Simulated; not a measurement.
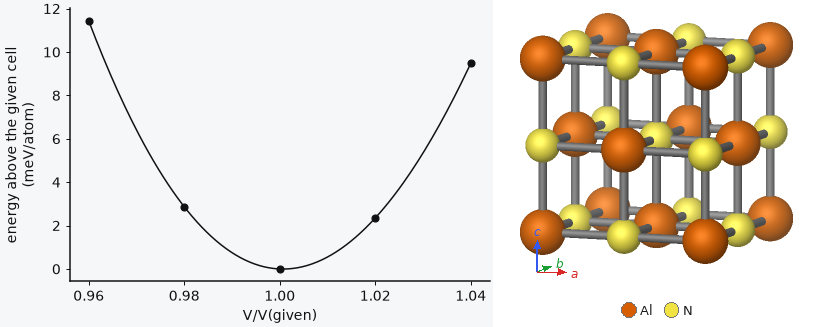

**Figure.** Energy above the given cell against V/V(given) for AlN, space group Fm-3m (No. 225). The conventional cell is drawn beside the plot.

V(given) is 8.51 Å³/atom.

The energy above the given cell is 11.44 meV/atom at V/V(given) 0.96 and 9.48 meV/atom at 1.04; the lowest computed point is at V/V(given) 1.00 (0.00 meV/atom). The bulk modulus is 245 GPa. The bulk modulus pressure slope is 3.38. The gap on the k mesh is 4.31 eV.

Method: plane-wave density functional theory, PAW datasets, Gaussian smearing 0.05 eV: equation of state, the given zero-pressure cell scaled in volume with shape and atoms relaxed (as far as symmetry leaves them free). Level: rPW86-PBE with rVV10, no spin polarisation. The state reached is without moments.

exact exchange fraction 0; fraction rule fixed; exchange screening 0 1/Å; wave cutoff 420 eV; k mesh 10×10×10.

Cell as given: a = 2.887 Å, b = 2.887 Å, c = 2.887 Å, α = 60.00°, β = 60.00°, γ = 60.00°; 2 atoms.

Cost: 5 of the runs behind this (inputs of 2 atoms) needed 0.35 s of wall time each, on 4 threads of Arm Neoverse V2. Launch command: `dft run input.yaml --threads 4 --pin off --max-ram 8192MiB --backend cpu --events-out ev --progress --plain --runs-dir out`. The hosts were shared, and the program was a development build.
